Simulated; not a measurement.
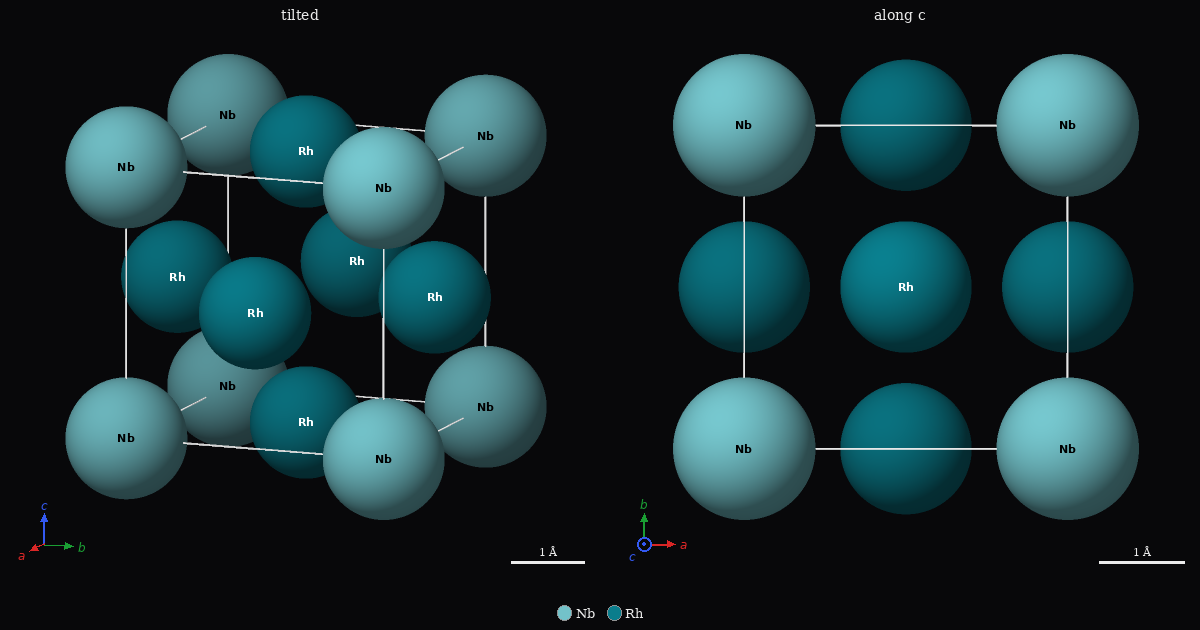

The figure gives a spheres-only picture of the atoms, viewed slightly off an axis and along the c axis. The conventional unit cell is outlined; an atom on or near a face, edge or corner is repeated at each equivalent position.

NbRh3, space group Pm-3m (No. 221), a = 3.82 Å, b = 3.82 Å, c = 3.82 Å, α = 90.00°, β = 90.00°, γ = 90.00°.

Computational set-up: DFT PBEsol, scalar-relativistic, plane waves, PAW, a kinetic-energy cutoff of 420 eV, a 12×12×12 k-point mesh, Fermi-Dirac smearing of 0.15 eV, no spin polarisation.

Question: Predict the gap.

Answer: No gap: in this calculation bands cross the Fermi level.

Question: What pressure does the calculation give for this cell?

Answer: The computed pressure is 5.9 GPa (compressed: it would expand).

Provenance: a structure based on an entry of the Crystallography Open Database. The cell was then strained or its atoms displaced on purpose. An electronic-structure calculation with the program was run on it.

At this level of theory the cell isn't at rest (compressed, at 6 GPa), so its distances can differ from those at equilibrium, the more so the softer the solid.

The PBEsol single point behind this (4 atoms in its input) took 6.1 s of wall time on 2 threads (processor not recorded). The program was a development build.
